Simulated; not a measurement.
# Calculations on PtSe$_{2}$

### One mode

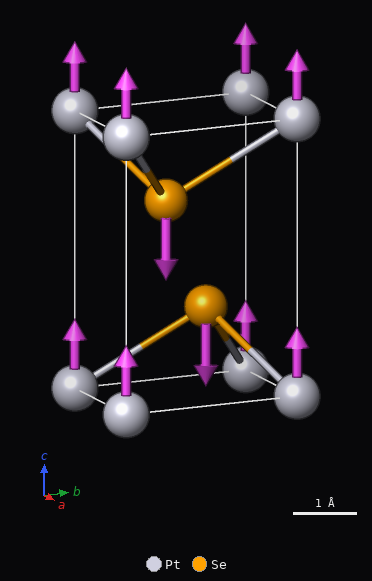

One vibrational mode of a crystal of PtSe₂ relaxed at 12 GPa at the zone centre. The pink arrows are the displacements of the atoms (eigenvector over the root of the mass), of arbitrary overall length and sign. Style: ball-and-stick. Shown: the cell of the calculation, slightly off an axis.

The calculation used DFT PBEsol, scalar-relativistic, plane waves, PAW. Set-up: plane-wave cutoff 420 eV; k-point mesh 12 × 12 × 8; occupations fermi dirac; smearing width 0.15 eV; target pressure 12 GPa; no spin polarisation.

The frequencies depend somewhat on the k-mesh and the smearing.

**Describe the mode and give its frequency.**

This is the A₂u mode at 228 cm⁻¹, optical level 2 of 4, counted from below, infrared-active by symmetry. The Se sublattice moves against the Pt sublattice, along c; the kinetic energy is shared as Se 55 %, Pt 45 %. In this calculation the crystal has no gap, so free carriers would screen its infrared response.

### One mode

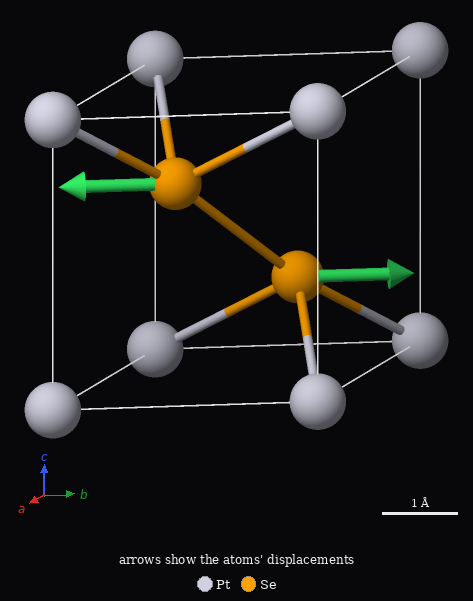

One vibrational mode of crystalline PtSe₂ relaxed at 50 GPa at the zone centre. The green arrows give the relative displacements of the atoms. A ball-and-stick model of the cell of the calculation, seen slightly off an axis.

Computed with an electronic-structure code, DFT PBEsol, scalar-relativistic, plane waves, PAW.

Input
```yaml
crystal:
  lattice:
    - [3.5703642347, 0.0, 0.0]
    - [-1.7851821173, 3.0920261281, 0.0]
    - [0.0, 0.0, 4.0019109142]
  atoms:
    - { symbol: Pt, position: [0.0, 0.0, 0.0] }
    - { symbol: Se, position: [0.3333333333, 0.6666666667, 0.2994646949] }
    - { symbol: Se, position: [0.6666666667, 0.3333333333, 0.7005353051] }
basis:
  ecutwfc: 420
kpoints:
  mp_grid: { grid: [12, 12, 8] }
hamiltonian:
  xc: pbesol
scf:
  occupations: { method: fermi_dirac, width: 0.15 }
output:
  eigenvalues: true
phonons:
  method: dfpt
  eigenvectors: true
```

Launched with:
```bash
dft run input.yaml --threads 1 --pin off --max-ram 3072MiB --backend cpu --events-out ev --progress --plain --runs-dir out
```

The frequencies depend somewhat on the k-mesh and the smearing.

Question: Give the symmetry, activity and frequency of this mode.

Answer: This is the E_g mode (doubly degenerate; one member of the set is drawn) at 227 cm⁻¹, the lowest optical level, Raman-active by symmetry. The Pt atoms stay at rest; atoms of one kind move against one another, with no net shift of their sublattice.

### Softest mode

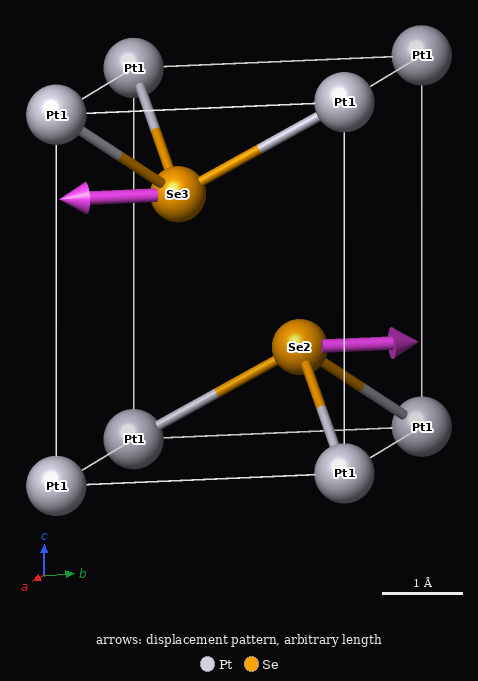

The lowest optical mode of a crystal of PtSe2 relaxed at 1 GPa, space group P-3m1 (No. 164), at the zone centre. The pink arrows give the relative displacements of the atoms. The picture is a ball-and-stick view of the cell of the calculation, seen slightly off an axis.

These are results of DFT LDA, scalar-relativistic, plane waves, PAW, not measurements. Settings: plane-wave cutoff 420 eV; k-point mesh 12 × 12 × 8; occupations fermi dirac; smearing width 0.15 eV; target pressure 1 GPa; no spin polarisation.

The frequencies depend somewhat on the k-mesh and the smearing.

> Is this crystal at a minimum with respect to the drawn distortion?

Yes: this softest mode has a real frequency, and so have all others here. That speaks for this wave vector alone: the rest of the zone isn't judged here. This is the E_g mode (doubly degenerate; one member of the set is drawn) at 161 cm⁻¹, the lowest optical level, Raman-active by symmetry. The Pt atoms stay at rest; atoms of one kind move against one another, with no net shift of their sublattice.

Wall time of the runs: PBEsol phonon run (2 runs), 1.8 to 5.9 min each; LDA phonon run, 7.5 min. They ran on one thread of AMD EPYC (Zen 3) or Intel Xeon 6975P-C (Granite Rapids). The times give a sense of scale, and aren't a controlled comparison. The hosts were shared with other jobs. The program was a development build.
